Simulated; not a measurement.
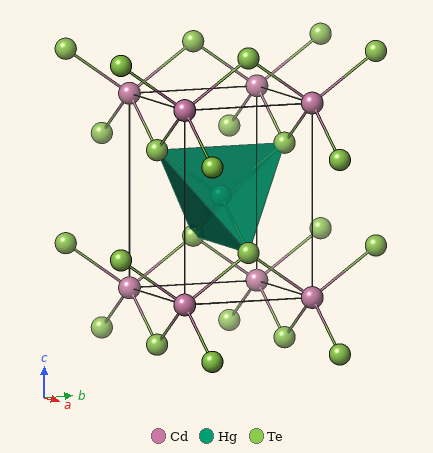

The crystal in a polyhedral representation, seen slightly off an axis. The parallelepiped is the conventional unit cell. A few atoms beyond the faces are included.

- Formula: CdHgTe2.
- Space group: P-4m2 (No. 115). Lattice: primitive tetragonal.
- In the cell are 1 Cd, 1 Hg, 2 Te, which makes 1 formula unit.
- The polyhedra are HgTe4 tetrahedra; they share corners.
- Cd is linked to four Te in a tetrahedral arrangement. Each Hg atom is coordinated by four Te in a tetrahedral arrangement. Te is surrounded by two Cd and two Hg in a tetrahedral arrangement.
- The bonds build a three-dimensional framework.

It derives from a structure based on an entry of the Crystallography Open Database. The picture shows the end point of a geometry optimisation with DFT PBE, scalar-relativistic, plane waves, PAW.

The PBE cell relaxation behind this (4 atoms in its input) took 62 s (wall time) on 2 threads of Intel Xeon Platinum 8488C (Sapphire Rapids), with a peak memory of 0.66 GiB. The host was shared, so the time is rough. The program was a development build.
